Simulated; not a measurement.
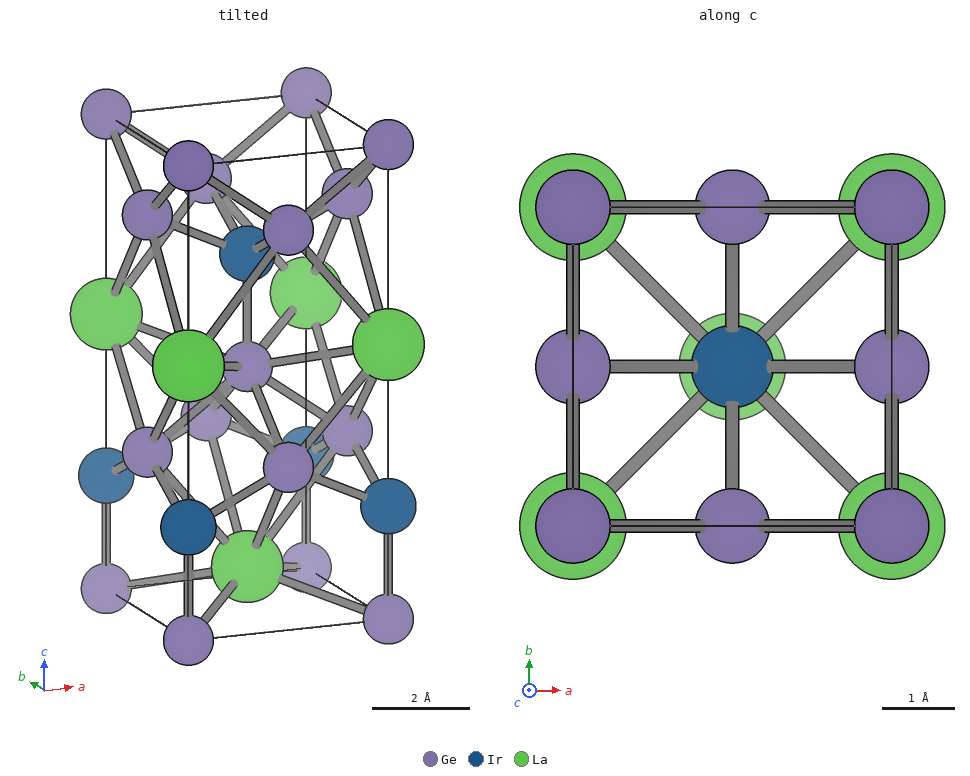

Ball-and-stick model, viewed slightly off an axis and along the c axis. Atoms at the boundary of the conventional unit cell (the box) are drawn once for each face, edge or corner they touch.

LaGe3Ir, space group I4mm (No. 107), a = 4.475 Å, b = 4.475 Å, c = 10.169 Å, α = 90.00°, β = 90.00°, γ = 90.00°. The structure comes from a structure listed in the Materials Project. Earlier steps of the study, as a rule a relaxation of our own, may have changed the cell and positions, so they can lie some per cent off the listed ones. A calculation with the program used it as input.

This one geometry was computed with an electronic-structure code (DFT, plane waves, PAW) at four levels of theory: PBEsol, LDA, PBE with spin-orbit coupling and r2SCAN.

Which level gives the highest pressure at this volume, and what does that say about its equilibrium volume?

Answer. Highest: PBE with spin-orbit coupling (0.0 GPa), which points to the largest equilibrium volume. Lowest, with the smallest volume: LDA (-6.9 GPa). Levels within 0.5 GPa of each other can't be told apart.

How does the band gap change with the level of theory?

Answer. All levels give a metal.

Collect the results in a table.

Answer.
| level | cutoff (eV) | k-mesh of the run's cell | gap (eV) | pressure (GPa) |
| --- | --- | --- | --- | --- |
| PBEsol | 420 | 10×10×10 | metal | -4.4 |
| LDA | 420 | 10×10×10 | metal | -6.9 |
| PBE with spin-orbit coupling | 420 | 10×10×10 | metal | 0.0 |
| r2SCAN | 500 | 10×10×10 | metal | -2.2 |

Gaps are taken on the k-mesh, the band path or extra points of each run.

Wall-clock times with 5 atoms in the input: LDA single point, 18 s; PBEsol single point, 18 s; r2SCAN single point, 38 s; PBE single point with spin-orbit coupling, 2.8 min. They ran on 4 threads of Arm Neoverse V1. Launch command: `dft run input.yaml --threads 4 --pin off --max-ram 7168MiB --backend cpu --events-out ev --progress --plain --runs-dir out`. This isn't a like-for-like benchmark. The hosts were shared with other jobs. The program was a development build.
